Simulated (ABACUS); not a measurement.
Single-point calculation at one volume of an equation of state, with input and output: TiSe$_{2}$ (part 1 of 2)

The run: single-point calculation at one volume of an equation of state of TiSe$_{2}$ (P-3m1, 3 atoms in the cell). Method and program: Kohn-Sham DFT of a periodic cell, LDA, PseudoDojo NC SR 0.4.1 LDA stringent, no spin polarisation (ABACUS 3.10.1).

The structure derives from an entry of the Crystallography Open Database. It belongs to a series of runs on one base structure; here: volume scaled by 0.94.

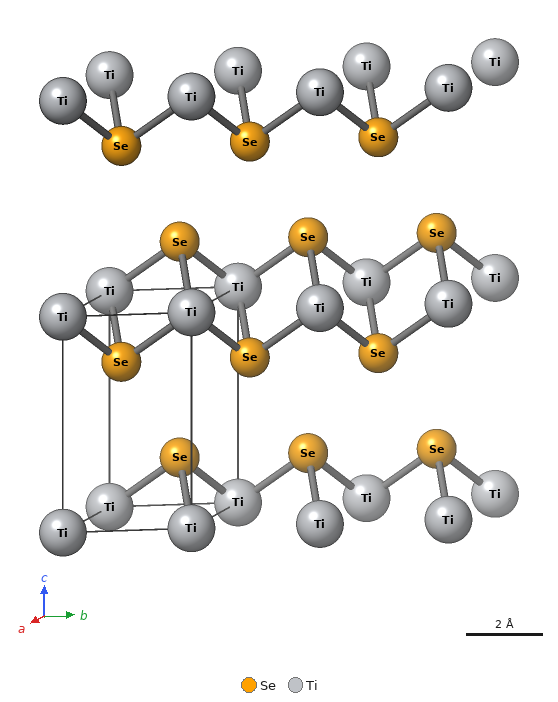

**Figure 1.** The structure as given in the input (ball-and-stick view of the cell of the calculation, repeated 1 × 3 × 2, seen slightly off an axis). Near neighbours in the crystal (not all of them lie inside the picture): Se has 3 Ti at 2.50 Å; Ti has 6 Se at 2.50 Å.

**The input**
```
INPUT_PARAMETERS
suffix              TiSe2
calculation         scf
basis_type          pw
pseudo_dir          ./
latname             hexagonal
symmetry            1
dft_functional      pz
ecutwfc             105
pseudo_rcut         10
nspin               1
nbands              36
ks_solver           dav
smearing_method     fd
smearing_sigma      0.00367493
scf_thr             1e-08
scf_nmax            100
mixing_type         broyden
mixing_beta         0.7
cal_force           1
cal_stress          1
kpar                4
```

**File STRU**
```
ATOMIC_SPECIES
Se 78.9710 Se.upf
Ti 47.8670 Ti.upf

LATTICE_CONSTANT
6.5456644939

LATTICE_PARAMETERS
1.6979638009

ATOMIC_POSITIONS
Direct

Se
0.0
2
0.6666666667 0.3333333333 0.7448000000 1 1 1
0.3333333333 0.6666666667 0.2552000000 1 1 1

Ti
0.0
1
0.0000000000 0.0000000000 0.0000000000 1 1 1
```

**File KPT**
```
K_POINTS
0
Gamma
7 7 4 0 0 0
```

Machine: 4 threads of Intel Xeon (Sapphire Rapids), 16 GiB of memory available, shared host.

Run as:
```bash
OMP_NUM_THREADS=1 mpirun -np 4 abacus > log
```

**What the program printed**
```
ABACUS v3.10.1

               Atomic-orbital Based Ab-initio Computation at UStc

 ------------------------------------------------------------------------------------

 READING GENERAL INFORMATION
                           global_out_dir = OUT.TiSe2/
                           global_in_card = INPUT
                               pseudo_dir = ./
                              orbital_dir =
                                    DSIZE = 4
                                    GSIZE = 1

 READING UNITCELL INFORMATION
                                    ntype = 2
                  lattice constant (Bohr) = 6.54566
              lattice constant (Angstrom) = 3.46382

 READING ATOM TYPE 1
                               atom label = Se
                      L=0, number of zeta = 1
                      L=1, number of zeta = 1
                      L=2, number of zeta = 1
             number of atom for this type = 2

 READING ATOM TYPE 2
                               atom label = Ti
                      L=0, number of zeta = 1
                      L=1, number of zeta = 1
                      L=2, number of zeta = 1
             number of atom for this type = 1

                        TOTAL ATOM NUMBER = 3
DIRECT COORDINATES
    atom                   x                   y                   z     mag                  vx                  vy                  vz
taud_Se1            0.6666666667        0.3333333333        0.7448000000  0.0000        0.0000000000        0.0000000000        0.0000000000
taud_Se2            0.3333333333        0.6666666667        0.2552000000  0.0000        0.0000000000        0.0000000000        0.0000000000
taud_Ti1            0.0000000000        0.0000000000        0.0000000000  0.0000        0.0000000000        0.0000000000        0.0000000000

                          Volume (Bohr^3) = 412.402
                             Volume (A^3) = 61.1115

 Lattice vectors: (Cartesian coordinate: in unit of a_0)
                   +1                  +0                  +0
                 -0.5           +0.866025                  +0
                   +0                  +0            +1.69796
 Reciprocal vectors: (Cartesian coordinate: in unit of 2 pi/a_0)
                   +1            +0.57735                  -0
                   -0             +1.1547                  -0
                   +0                  -0           +0.588941
 The esolver type has been set to : ksdft_pw

                PAO radial cut off (Bohr) = 10

 Read in pseudopotential file is Se.upf
                     pseudopotential type = NC
          exchange-correlation functional = SLAPWNOGXNOGC
                 nonlocal core correction = 1
                        valence electrons = 24
                                     lmax = 2
                           number of zeta = 5
                     number of projectors = 6
                           L of projector = 0
                           L of projector = 0
                           L of projector = 1
                           L of projector = 1
                           L of projector = 2
                           L of projector = 2
 XC functional updated to : pz
          exchange-correlation functional = PZ
                PAO radial cut off (Bohr) = 10

 Read in pseudopotential file is Ti.upf
                     pseudopotential type = NC
          exchange-correlation functional = SLAPWNOGXNOGC
                 nonlocal core correction = 1
                        valence electrons = 12
                                     lmax = 2
                           number of zeta = 4
                     number of projectors = 6
                           L of projector = 0
                           L of projector = 0
                           L of projector = 1
                           L of projector = 1
                           L of projector = 2
                           L of projector = 2
 XC functional updated to : pz
          exchange-correlation functional = PZ
     initial pseudo atomic orbital number = 36

 SETUP THE ELECTRONS NUMBER
            electron number of element Se = 24
      total electron number of element Se = 48
            electron number of element Ti = 12
      total electron number of element Ti = 12
            AUTOSET number of electrons:  = 60
                           occupied bands = 30
                                   NBANDS = 36
                                   NLOCAL = 27

%%%%%%%%%%%%%%%%%%%%%%%%%%%%%%%%%%%%%%%%%%%%%%%%%%%%%%%%%%%%%%%%%%%%%%%%%%%%%%%%%%%%%%%%%%%%%%%%%%%%%%%%%%
 Warning: the number of valence electrons in pseudopotential > 6 for Se: [Ar] 3d10 4s2 4p4
 Warning: the number of valence electrons in pseudopotential > 4 for Ti: [Ar] 3d2 4s2
 Pseudopotentials with additional electrons can yield (more) accurate outcomes, but may be less efficient.
 If you're confident that your chosen pseudopotential is appropriate, you can safely ignore this warning.
%%%%%%%%%%%%%%%%%%%%%%%%%%%%%%%%%%%%%%%%%%%%%%%%%%%%%%%%%%%%%%%%%%%%%%%%%%%%%%%%%%%%%%%%%%%%%%%%%%%%%%%%%%

 SETUP THE PLANE WAVE BASIS
 energy cutoff for charge/potential (unit:Ry) = 420
            fft grid for charge/potential = [ 45, 45, 75 ]
                        fft grid division = [ 1, 1, 1 ]
        big fft grid for charge/potential = [ 45, 45, 75 ]
                                     nbxx = 151875
                                     nrxx = 151875

 SETUP PLANE WAVES FOR CHARGE/POTENTIAL
                    number of plane waves = 59869
                         number of sticks = 1237

 PARALLEL PW FOR CHARGE/POTENTIAL
     PROC   COLUMNS(POT)             PW
        1           1237          59869
 --------------- sum -------------------
        1           1237          59869
                            number of |g| = 2722
                                  max |g| = 455.786
                                  min |g| = 0

----------- Double Check Mixing Parameters Begin ------------
mixing_type: broyden
mixing_beta: 0.7
mixing_gg0: 1
mixing_gg0_min: 0.1
mixing_ndim: 8
----------- Double Check Mixing Parameters End ------------

 LATTICE VECTORS: (CARTESIAN COORDINATE: IN UNIT OF A0)
                   +1                  +0                  +0
                 -0.5           +0.866025                  +0
                   +0                  +0            +1.69796
                       right hand lattice = 1
                                   NORM_A = 1
                                   NORM_B = 1
                                   NORM_C = 1.69796
                           ALPHA (DEGREE) = 90
                           BETA  (DEGREE) = 90
                           GAMMA (DEGREE) = 120

 The lattice vectors have been changed (STRU_SIMPLE.cif)

(for optimal symmetric configuration:)
                             BRAVAIS TYPE = 4
                     BRAVAIS LATTICE NAME = 04. Hexagonal cell
                                    ibrav = 4
                                    IBRAV = 4
                                  BRAVAIS = HEXAGONAL CELL
                       LATTICE CONSTANT A = 1
                                C/A RATIO = 1.69796
Original cell was already a primitive cell.
                        ROTATION MATRICES = 24
              PURE POINT GROUP OPERATIONS = 12
                   SPACE GROUP OPERATIONS = 12
                                       C2 = 3
                                       C3 = 2
                                       C4 = 0
                                       C6 = 0
                                       S1 = 3
                                       S3 = 0
                                       S4 = 0
                                       S6 = 2
                              POINT GROUP = D_3d
                                       C2 = 3
                                       C3 = 2
                                       C4 = 0
                                       C6 = 0
                                       S1 = 3
                                       S3 = 0
                                       S4 = 0
                                       S6 = 2
               POINT GROUP IN SPACE GROUP = D_3d

 SETUP K-POINTS
                                    nspin = 1
                   Input type of k points = Monkhorst-Pack(Gamma)
                                   nkstot = 196
                       right hand lattice = 1
(for reciprocal lattice: )
                             BRAVAIS TYPE = 4
                     BRAVAIS LATTICE NAME = 04. Hexagonal cell
                                    ibrav = 4
                       right hand lattice = 1
(for k-lattice: )
                             BRAVAIS TYPE = 4
                     BRAVAIS LATTICE NAME = 04. Hexagonal cell
                                    ibrav = 4
                       right hand lattice = 1
                        ROTATION MATRICES = 24
                               nkstot_ibz = 28
K-POINTS REDUCTION ACCORDING TO SYMMETRY
     IBZ    DIRECT_X    DIRECT_Y    DIRECT_Z  WEIGHT  ibz2bz
       1  0.00000000  0.00000000  0.00000000  0.0051       0
       2 -0.14285714  0.14285714  0.00000000  0.0306       1
       3 -0.28571429  0.28571429  0.00000000  0.0306       2
       4 -0.42857143  0.42857143  0.00000000  0.0306       3
       5 -0.14285714  0.28571429  0.00000000  0.0306       8
       6 -0.28571429  0.42857143  0.00000000  0.0612       9
       7  0.42857143  0.42857143  0.00000000  0.0306      10
       8  0.42857143  0.28571429  0.00000000  0.0306      16
       9  0.00000000  0.00000000  0.25000000  0.0102      49
      10 -0.14285714  0.14285714  0.25000000  0.0306      50
      11 -0.28571429  0.28571429  0.25000000  0.0306      51
      12 -0.42857143  0.42857143  0.25000000  0.0306      52
      13  0.42857143 -0.42857143  0.25000000  0.0306      53
      14  0.28571429 -0.28571429  0.25000000  0.0306      54
      15  0.14285714 -0.14285714  0.25000000  0.0306      55
      16 -0.14285714  0.28571429  0.25000000  0.0612      57
      17 -0.28571429  0.42857143  0.25000000  0.0612      58
      18  0.42857143  0.42857143  0.25000000  0.0612      59
      19  0.42857143 -0.28571429  0.25000000  0.0612      60
      20  0.42857143  0.28571429  0.25000000  0.0612      65
      21  0.00000000  0.00000000  0.50000000  0.0051      98
      22 -0.14285714  0.14285714  0.50000000  0.0306      99
      23 -0.28571429  0.28571429  0.50000000  0.0306     100
      24 -0.42857143  0.42857143  0.50000000  0.0306     101
      25 -0.14285714  0.28571429  0.50000000  0.0306     106
      26 -0.28571429  0.42857143  0.50000000  0.0612     107
      27  0.42857143  0.42857143  0.50000000  0.0306     108
      28  0.42857143  0.28571429  0.50000000  0.0306     114

                               nkstot now = 28
[... K-POINTS DIRECT COORDINATES: 28 rows ...]

           k-point number in this process = 7
       minimum distributed K point number = 7
[... stars of the k points ...]

[... K-POINTS CARTESIAN COORDINATES: 7 rows ...]

[... K-POINTS DIRECT COORDINATES: 7 rows ...]

 SETUP PLANE WAVES FOR WAVE FUNCTIONS
     energy cutoff for wavefunc (unit:Ry) = 105
              fft grid for wave functions = [ 45, 45, 75 ]
                    number of plane waves = 9423
                         number of sticks = 361

 PARALLEL PW FOR WAVE FUNCTIONS
     PROC   COLUMNS(POT)             PW
        1            361           9423
 --------------- sum -------------------
        1            361           9423

 SETUP NONLOCAL PSEUDOPOTENTIALS IN PLANE WAVE BASIS
 Se non-local projectors:
 projector 1 L=0
 projector 2 L=0
 projector 3 L=1
 projector 4 L=1
 projector 5 L=2
 projector 6 L=2
 Ti non-local projectors:
 projector 1 L=0
 projector 2 L=0
 projector 3 L=1
 projector 4 L=1
 projector 5 L=2
 projector 6 L=2
      TOTAL NUMBER OF NONLOCAL PROJECTORS = 54

 Init Non-Local PseudoPotential table :
 Init Non-Local-Pseudopotential done.

                                     npwx = 7494

 Make real space PAO into reciprocal space.
       max mesh points in Pseudopotential = 1001
     dq(describe PAO in reciprocal space) = 0.01
                                    max q = 1234

 number of pseudo atomic orbitals for Se is 5
WARNING: norm of atomic wavefunction # 5 of atomic type Se is 0.999992, renormalized

 number of pseudo atomic orbitals for Ti is 4
WARNING: norm of atomic wavefunction # 3 of atomic type Ti is 0.999987, renormalized
WARNING: norm of atomic wavefunction # 4 of atomic type Ti is 0.999676, renormalized

 -------------------------------------------
 SELF-CONSISTENT
 -------------------------------------------
                                 init_chg = atomic

 PW ALGORITHM --------------- ION=   1  ELEC=   1--------------------------------

 Notice: Threshold on eigenvalues was too large.
 hsover_error=0.6 > DRHO=0.0966993
 Origin diag ethr = 0.01
 New diag ethr = 0.000161165

 Density error is 0.0970544745936
                          Error Threshold = 0.000161165470666
----------------------------------------------------------
     Energy           Rydberg                 eV
----------------------------------------------------------
 E_KohnSham     -1484.8018005368     -20201.7648879606
 E_Harris       -1482.9312986005     -20176.3154035057
 E_Fermi        0.8330000570         11.3335472090
----------------------------------------------------------

 PW ALGORITHM --------------- ION=   1  ELEC=   2--------------------------------

 Density error is 0.157749131123
                          Error Threshold = 0.000161757457656
```
